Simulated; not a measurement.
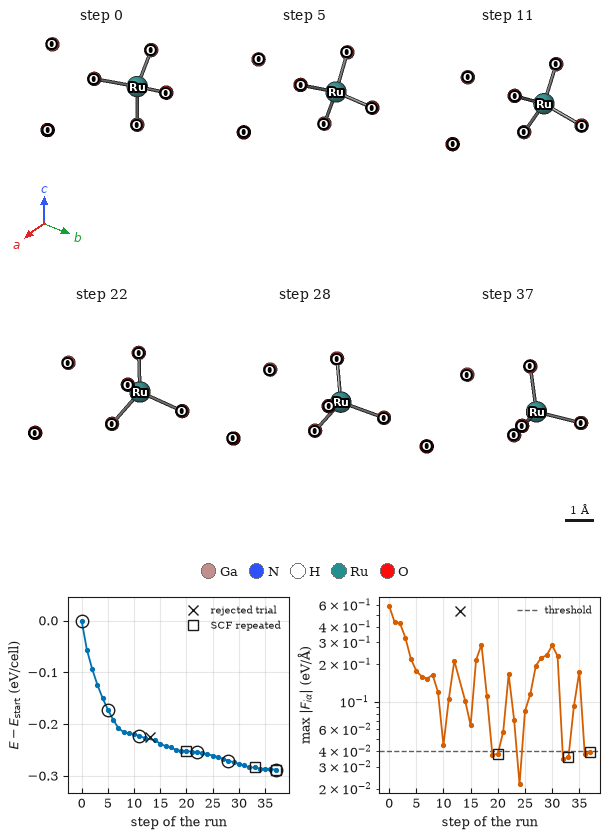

Frames of a constrained relaxation of a slab of composition Ga$_{12}$H$_{8}$RuN$_{12}$O$_{4}$ (cut from the P6_3mc phase), marked on the history of the run. The picture is a ball-and-stick view of the atoms within 4.2 Å of the atom that moves most (axes of the 1 × 2 repeat of the cell, outlined in the plane, without the vacuum (origin shifted)), seen from a free direction.

Case: 1 RuO4 a cell, donor, over a bridge H-H site. The slab is the (1 0 0) face of GaN with RuO4 on it. 12 atoms are held fixed.

The calculation used an electronic-structure code, DFT PBE+D3(BJ), scalar-relativistic, plane waves, PAW. Set-up: plane-wave cutoff 420 eV; k-point mesh 3 × 3 × 1; occupations gaussian; smearing width 0.05 eV; no spin polarisation; dipole correction; atoms relaxed in a fixed cell; force threshold 0.04 eV/Å; at most 100 steps.

### Describe the path.

Over 33 accepted moves (37 points after the start) the energy falls by 0.288 eV per cell of the calculation. Largest force component left free by the constraints: 0.59 eV/Å at the start, 0.039 eV/Å at the end. The line search rejected the trial step at point 13 of the run, counted from 0. 3 steps only repeated the SCF at the same geometry. The forces were under the threshold at step 19 (counted from 0), but the run went on from there. The largest move is that of an O atom, 2.99 Å at 66° to the normal (−c side). Largest moves by element: O 2.99 Å, Ru 1.79 Å, H 0.07 Å, Ga 0.03 Å, N 0.01 Å. The lattice vectors keep their values. Some distances before and after: O–Ru 1.710 → 1.698 Å. Bond angles that change, for instance: O–Ru–O 109.5° → 104.1°, O–Ru–O 109.5° → 111.5°. From step 0 to 5: an O atom moves most (0.92 Å), energy −0.172 eV per cell of the calculation. From step 5 to 11: an O atom moves most (0.82 Å), energy −51.0 meV per cell of the calculation. From step 11 to 22: an O atom moves most (0.92 Å), energy −31.5 meV per cell of the calculation. From step 22 to 28: an O atom moves most (0.92 Å), energy −16.3 meV per cell of the calculation. From step 28 to 37: O atoms move most (0.84 Å), energy −17.0 meV per cell of the calculation.

```
step  E − E(0), meV/atom  largest force component, eV/Å                         note
   0                0.00                         0.5901                             
   1               -1.52                         0.4364                             
   2               -2.51                         0.4262                             
   3               -3.35                         0.3262                             
   4               -4.05                         0.2209                             
   5               -4.65                         0.1768                             
   6               -5.17                         0.1588                             
   7               -5.60                         0.1527                             
   8               -5.83                         0.1642                             
   9               -5.89                         0.1193                             
  10               -5.94                         0.0446                             
  11               -6.02                         0.1058                             
  13               -6.08                         0.5320                     rejected
  14               -6.25                         0.1014                             
  16               -6.56                         0.2160                             
  17               -6.62                         0.2865                             
  19               -6.80                         0.0375                             
  20               -6.80                         0.0378  same geometry, SCF repeated
  21               -6.85                         0.0574                             
  23               -6.92                         0.0714                             
  24               -6.98                         0.0216                             
  26               -7.13                         0.1156                             
  27               -7.23                         0.1943                             
  28               -7.32                         0.2250                             
  30               -7.48                         0.2829                             
  31               -7.57                         0.2326                             
  33               -7.67                         0.0356  same geometry, SCF repeated
  34               -7.73                         0.0917                             
  36               -7.78                         0.0378                             
  37               -7.78                         0.0392  same geometry, SCF repeated
```

Limits of the set-up: the periodic images lie only 5.2 Å apart, so the values are limited by the cell's size.

Cost: the PBE+D3(BJ) relaxation behind this (37 atoms in its input) took 39 min of wall time on 4 threads of Intel Xeon at 2.5 GHz (Skylake/Cascade Lake), with a peak memory of 3.4 GiB. Launch command: `dft run input.yaml --threads 4 --pin off --max-ram 10240MiB --backend cpu --events-out ev --progress --plain --runs-dir out`. The host was shared, and the program was a development build.
